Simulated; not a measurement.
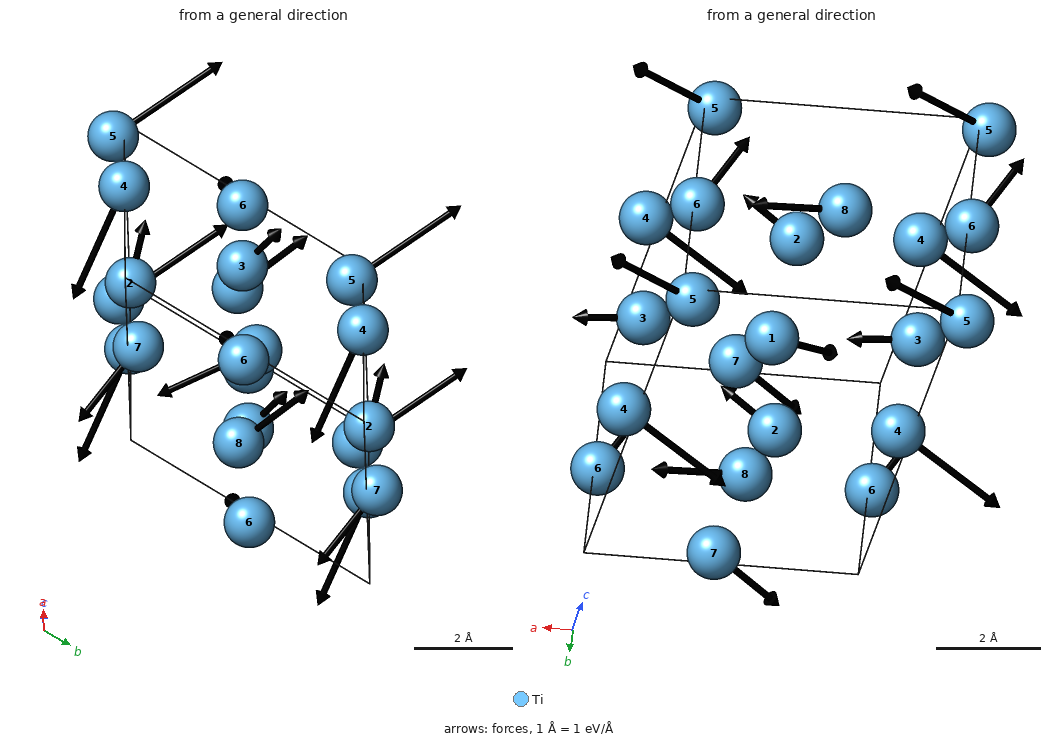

A spheres-only rendering, viewed from two general directions. The parallelepiped is the cell (the run's own, in a reduced setting). The arrows are the computed forces on the atoms.

System: Ti. Computational set-up: DFT PBEsol, scalar-relativistic, plane waves, PAW, plane-wave cutoff 420 eV, k-points about 0.13 Å⁻¹ apart, Gaussian smearing of 0.15 eV, no spin polarisation.

**Is the structure at a minimum of the energy?**

No. The atoms still feel forces of up to about 2.2 eV/Å, far above a usual threshold of 0.01 to 0.03 eV/Å.

Starting structure: a measured structure from the Crystallography Open Database. The cell was then strained or its atoms displaced on purpose. It went into a calculation with the program.

The PBEsol single point behind this (8 atoms in its input) took 3 min on 2 threads of Intel Xeon Platinum 8259CL (Skylake/Cascade Lake), with a peak memory of 2.7 GiB. The host was shared, so the time is rough. The program was a development build.
